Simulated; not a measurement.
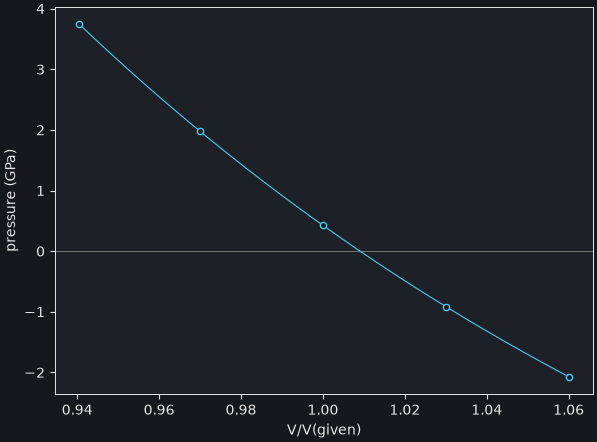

The figure shows the pressure against V/V(given) for LaZn, space group Pm-3m (No. 221).

Structure:
```xyz
2
Lattice="3.7562 0.0000 0.0000 0.0000 3.7562 0.0000 0.0000 0.0000 3.7562" Properties=species:S:1:pos:R:3 pbc="T T T"
La    0.0000    0.0000    0.0000
Zn    1.8781    1.8781    1.8781
```

Calculation: periodic Kohn-Sham DFT of a crystal at fixed atoms, scaled to the stated factor times the given cell; pressure positive in compression. Level: PBE.

- method: frozen-core PAW
- relativity: scalar
- k mesh: 9×9×9
- occupations: Fermi–Dirac
- smearing width: 0.08 eV
- wave cutoff: 420 eV
- PAW set: soft_2

V(given) is 26.50 Å³/atom.

Question: What does the pressure do across the range?

Answer: It falls from 3.744 GPa at V/V(given) 0.941 to −2.072 GPa at 1.060, and changes sign near 1.010.

Question: What does the calculation give for the volume at zero pressure from a fit of the pressures?

Answer: 26.7 Å³/atom.

Keep in mind: no spin-orbit coupling on heavy atoms.

The computed values:

```tsv
V/V(given)	pressure (GPa)
0.941	3.744
0.970	1.977
1.000	0.425
1.030	-0.915
1.060	-2.072
```

Timing: 5 timed runs behind this (inputs of 2 atoms) took 3.4 to 14 s of wall time each (median 4 s), on one thread (processor not recorded). The program was a development build.
